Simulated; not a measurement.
A periodic structure is given below.

```
Al P
1.0
     3.86639    0.00000    0.00000
    -1.93319    3.34839    0.00000
     0.00000    0.00000    6.35331
Al P
2 2
Direct
  0.66667 0.33333 0.50267
  0.33333 0.66667 0.00267
  0.66667 0.33333 0.87733
  0.33333 0.66667 0.37733
```

**Summarise the structure in words.**

The solid is AlP. The structure has P6_3mc (No. 186) symmetry and a primitive hexagonal lattice. The prototype is wurtzite. Cell content 2 Al, 2 P; Z = 2. Each Al has four P in a tetrahedral arrangement at 2.37 to 2.38 Å. About every P there are four Al in a tetrahedral arrangement at 2.37 to 2.38 Å. The bonds build a three-dimensional framework.

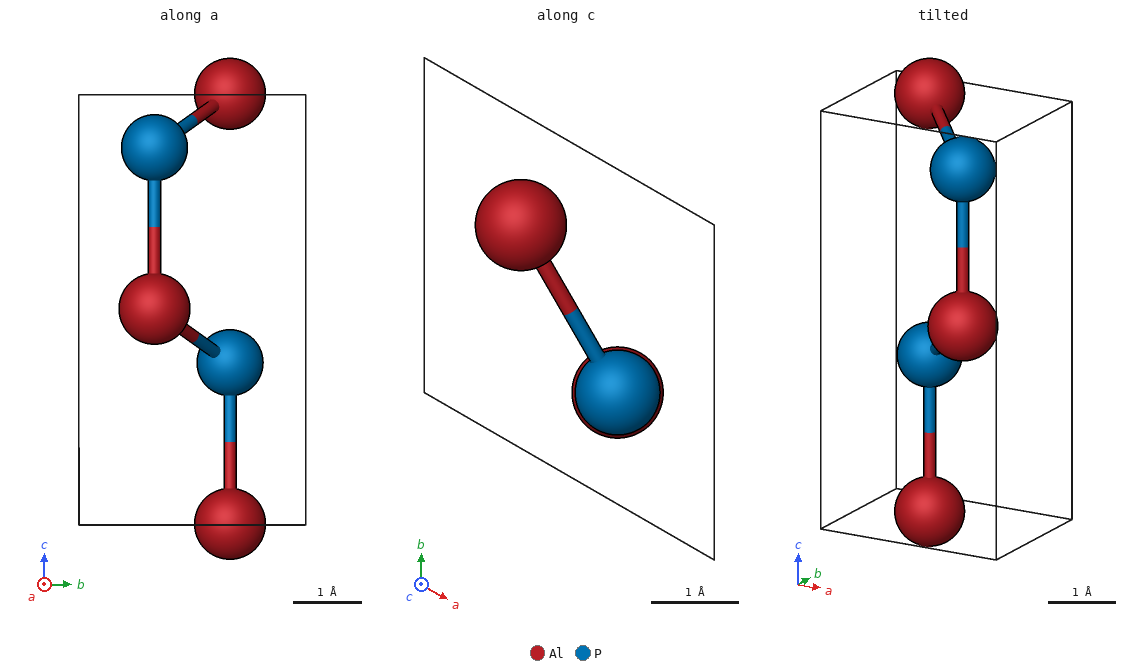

Crystal structure, ball-and-stick style, seen along the a axis, along the c axis and slightly off an axis. The conventional unit cell is outlined; an atom on or near a face, edge or corner is repeated at each equivalent position. Colours: aluminium red, phosphorus blue.

The structure was taken from a structure listed in the Materials Project, with elements exchanged, so it need not be a known form of the compound. Earlier steps of the study may have refined or changed the cell and positions. It was run through an electronic-structure code as a DFT input.

The run behind this (4 atoms in its input, 2 SCF iterations) needed 15 s of wall time on one thread of Intel Xeon Platinum 8488C (Sapphire Rapids), with a peak memory of 0.59 GiB. Launch command: `dft run input.yaml --threads 1 --pin off --max-ram 2560MiB --backend cpu --events-out ev --progress --plain --runs-dir out`. The host was shared with other jobs. The program was a development build.
